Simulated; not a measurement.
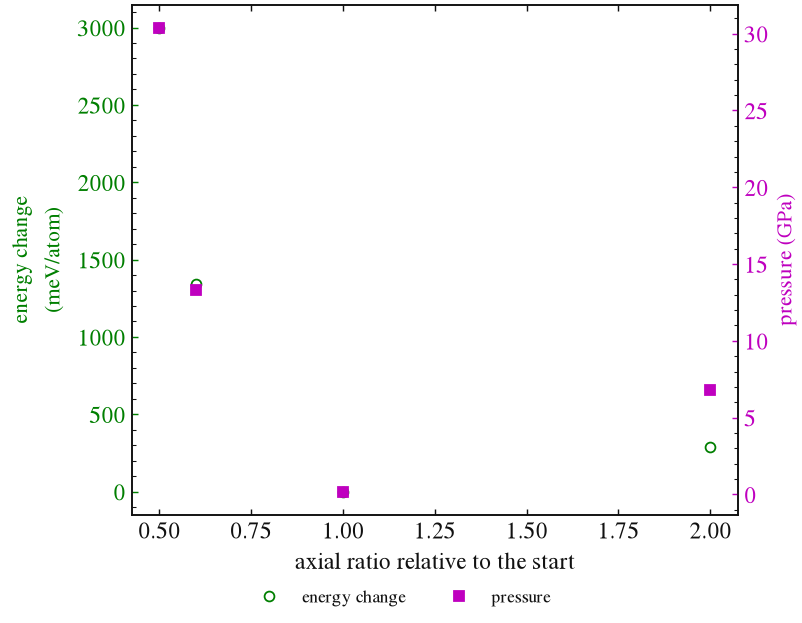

The figure shows the energy change and pressure against relative axial ratio for CaZn, space group Pm-3m (No. 221).

The given structure:
```yaml
crystal:
  lattice:
    - [3.64868, 0.00000, 0.00000]
    - [0.00000, 3.64868, 0.00000]
    - [0.00000, 0.00000, 3.64868]
  atoms:
    - { symbol: Ca, position: [0.00000, 0.00000, 0.00000] }
    - { symbol: Zn, position: [0.50000, 0.50000, 0.50000] }
```

Calculation: deformation of a crystal at fixed volume, lengths along the axis scaled against those across it, fractional coordinates fixed, by plane-wave density functional theory with PAW datasets, free energies less that of the undisturbed cell, pressure positive in compression; scalar-relativistic. Level: r2SCAN, no spin polarisation.

wave cutoff 500 eV; k mesh 14×14×14; occupations Gaussian; smearing width 0.15 eV; k shift (0, 0, 0) (mesh steps); start as given; path trigonal; axis direction (0.5774, 0.5774, 0.5774) (Cartesian unit vector).

The points at relative axial ratio 0.71 and 1.41 are left out of the plot. What values does the calculation give there?

| axial ratio relative to the start | energy change (meV/atom) | pressure (GPa) |
| --- | --- | --- |
| 0.71 | 516 | 5.5 |
| 1.41 | 222 | 4.1 |

Limits of the calculation: reference crystal is not relaxed.

Time and hardware: 6 of the runs behind this (r2SCAN single point; inputs of 2 atoms) took 5 to 13 s of wall time each (median 12 s), on one thread (processor not recorded). Launch command: `dft run input.yaml --threads 1 --pin off --max-ram 1228MiB --backend cpu --events-out ev --progress --plain --runs-dir out`. The program was a development build.
